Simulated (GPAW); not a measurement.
System: SnSb, space group R-3m (No. 166).

Input of the run:
```
from ase.eos import EquationOfState
from ase.io import Trajectory, read
from ase.units import GPa
from gpaw import GPAW, PW

atoms = read('POSCAR')

traj = Trajectory('eos.traj', 'w')
volumes, energies = [], []
for x in [0.94, 0.96, 0.98, 1.0, 1.02, 1.04, 1.06]:
    a = atoms.copy()
    a.set_cell(atoms.cell * x**(1 / 3), scale_atoms=True)
    calc = GPAW(mode=PW(600),
                xc='PBE',
                kpts={'size': (8, 8, 8), 'gamma': True},
                occupations={'name': 'fermi-dirac', 'width': 0.05},
                nbands=25,
                convergence={'density': 1e-05, 'energy': 1e-05},
                maxiter=150,
                txt=f'eos-{x:.2f}.txt')
    a.calc = calc
    energies.append(a.get_potential_energy(force_consistent=True))
    volumes.append(a.get_volume())
    p = -a.get_stress()[:3].mean() / GPa
    calc.write(f'eos-{x:.2f}.gpw')
    traj.write(a)
    print(f'{x:.2f} {volumes[-1]:10.4f} A^3 {energies[-1]:14.6f} eV {p:9.3f} GPa', flush=True)

v0, e0, B = EquationOfState(volumes, energies, eos='birchmurnaghan').fit()
print(f'V0 = {v0:.4f} A^3, E0 = {e0:.6f} eV, B0 = {B / GPa:.2f} GPa')
```

Command:
```bash
OMP_NUM_THREADS=1 python run.py
```

Computed with GPAW 26.7.0: PAW DFT in plane waves, on a grid or in atomic orbitals, no spin polarisation; energies at scaled volumes of the given cell, shape and fractions fixed, counted from the fit's minimum, third-order Birch-Murnaghan fit. Level: PBE.

| setting | value |
| --- | --- |
| k mesh | 8×8×8 |
| occupations | Fermi–Dirac |
| smearing width | 0.05 eV |
| potentials | GPAW PAW data sets (gpaw data 1.2.1) |
| wave cutoff | 600 eV |
| program settings | basis pw |

Predict the energy and pressure against volume. The volume takes the values 26.98, 27.56, 28.13, 28.70, 29.28, 29.85, 30.43 Å³/atom.

A third-order Birch–Murnaghan fit gives V0 = 29.51 Å³/atom, B0 = 50.2 GPa and B′ = 5.1. The energy is 40.74 meV/atom at volume 26.98 Å³/atom and 4.20 meV/atom at 30.43 Å³/atom; the lowest computed point is at volume 29.28 Å³/atom (0.29 meV/atom). The pressure falls from 5.64 GPa at volume 26.98 Å³/atom to −1.45 GPa at 30.43 Å³/atom, and changes sign near 29.51 Å³/atom.

```csv
volume (Å³/atom),energy (meV/atom),pressure (GPa)
26.98,40.74,5.64
27.56,23.31,4.08
28.13,11.14,2.69
28.70,3.65,1.47
29.28,0.29,0.38
29.85,0.60,-0.58
30.43,4.20,-1.45
```

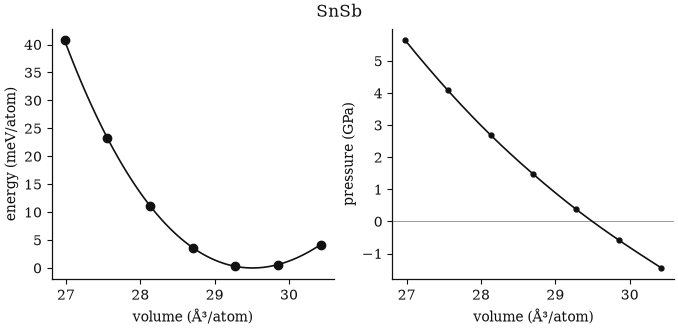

Note: shape and atomic fractions are frozen while scaling, which makes layered, chain and framework solids too stiff.

The PBE equation of state behind this (2 atoms in its input) took 5.9 min on one thread of Arm Neoverse V1. The host was shared, so the time is rough.
